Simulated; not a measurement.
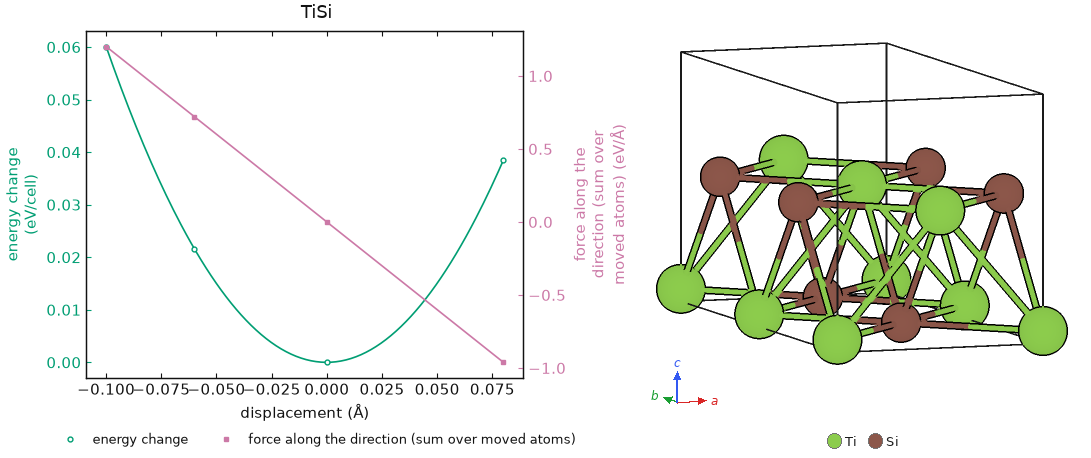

The plot gives the computed energy change and force along the direction (sum over moved atoms) against displacement for TiSi, space group Cmmm (No. 65). The cell is drawn beside the plot.

Starting cell:
```xyz
8
Lattice="3.6265 0.0000 0.0000 0.0000 7.6155 0.0000 0.0000 0.0000 4.1679" Properties=species:S:1:pos:R:3 pbc="T T T"
Ti    0.0000    3.8077    0.2115
Ti    1.8132    3.8077    2.2954
Ti    1.8132    0.0000    2.2954
Ti    0.0000    0.0000    0.2115
Si    0.0000    5.7116    2.2954
Si    0.0000    1.9039    2.2954
Si    1.8132    1.9039    0.2115
Si    1.8132    5.7116    0.2115
```

How it was computed, with an electronic-structure code: one atom of a crystal moved along a line, all else fixed, by plane-wave density functional theory with PAW datasets, free energies less that of the undisturbed cell; scalar-relativistic. Level: r2SCAN, no spin polarisation.

- wave cutoff: 500 eV
- k mesh: 12×6×10
- occupations: Gaussian
- smearing width: 0.15 eV
- k shift: (0, 0, 0) (mesh steps)
- start: relaxed
- moved atom: 1
- direction: (1, 0, 0) (Cartesian unit vector)

Q: Does the undistorted structure sit at the bottom of the curve?

A: Yes: the energy rises on both sides of the starting structure, which is therefore a minimum along this path.

Q: Read off the course of the force along the direction (sum over moved atoms).

A: It falls from 1.20 eV/Å at displacement −0.10 Å to −0.96 eV/Å at 0.08 Å, and changes sign near 0.00 Å.

Timing: 4 of the runs behind this (r2SCAN single point; inputs of 8 atoms) took 29 to 46 s of wall time each, on 2 threads of Intel Xeon 6975P-C (Granite Rapids). Launch command: `dft run input.yaml --threads 2 --pin off --max-ram 5120MiB --backend cpu --events-out ev --progress --plain --runs-dir out`. The hosts were shared, and the program was a development build.
